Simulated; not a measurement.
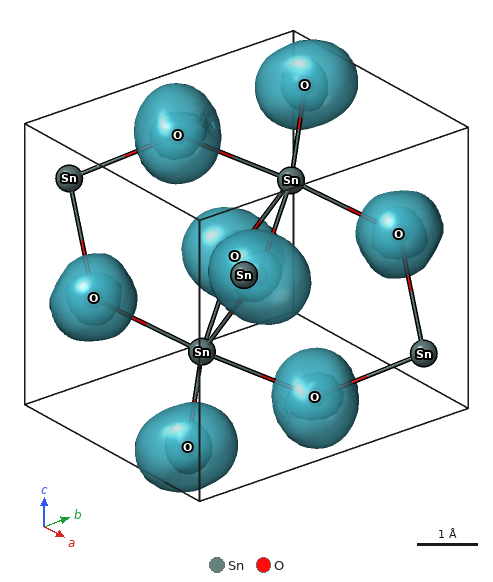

The picture shows: SnO2. Isosurface of the electron localisation function at 0.75 (cyan), seen at an oblique angle. Core shells and regions of very low density are left out. Sticks mark near contacts.

Space group Pbcn; a cell that goes back to a database of computed crystals (as listed there, or changed since), not necessarily the ambient phase; computed pressure about 2 GPa in this cell.

All numbers below come from an electronic-structure code, DFT PBE, scalar-relativistic, plane waves, PAW.

Core electrons are frozen (PAW), and the valence fields are smoothed inside the atomic spheres.

```
CELL_PARAMETERS angstrom
4.77037 0.00000 0.00000
0.00000 5.79874 0.00000
0.00000 0.00000 5.28665
ATOMIC_POSITIONS crystal
Sn 0.50000 0.66591 0.75000
Sn 0.00000 0.83409 0.25000
Sn 0.50000 0.33409 0.25000
Sn 0.00000 0.16591 0.75000
O 0.73095 0.60612 0.07780
O 0.23095 0.89388 0.92220
O 0.76905 0.89388 0.57780
O 0.26905 0.60612 0.42220
O 0.73095 0.39388 0.57780
O 0.23095 0.10612 0.42220
O 0.76905 0.10612 0.07780
O 0.26905 0.39388 0.92220
```

> What do the ELF domains correspond to?

At this value the surface marks out eight regions wrapped around O (the valence shell of each), counted in one cell of 12 atoms. Regions shared between cells count once. Profiles from the grid: Sn–O (2.06 Å): the ELF peaks at about 0.80 in the valence shell of O, 0.6 Å from its nucleus, and is about 0.25 at the midpoint; no localised pair shows between them. Sn–O (2.13 Å): the ELF peaks at about 0.85 in the valence shell of O, 0.6 Å from its nucleus, and is about 0.25 at the midpoint: no shared electron pair shows on this line.

> Does the calculation make it a metal, or give it a gap?

It is gapped, with a Kohn–Sham gap of 1.1 eV on the k-point mesh (the band edges may lie off the mesh, which would make the gap smaller).

Time and hardware: the run behind this (12 atoms in its input) took 1.9 min of wall time on 2 threads of Intel Xeon at 2.7 GHz, with a peak memory of 0.76 GiB. Command: `dft run input.yaml --threads 2 --pin off --max-ram 5120MiB --backend cpu --events-out ev --progress --plain --runs-dir out`. The host was shared, so the time is rough. The program was a development build.
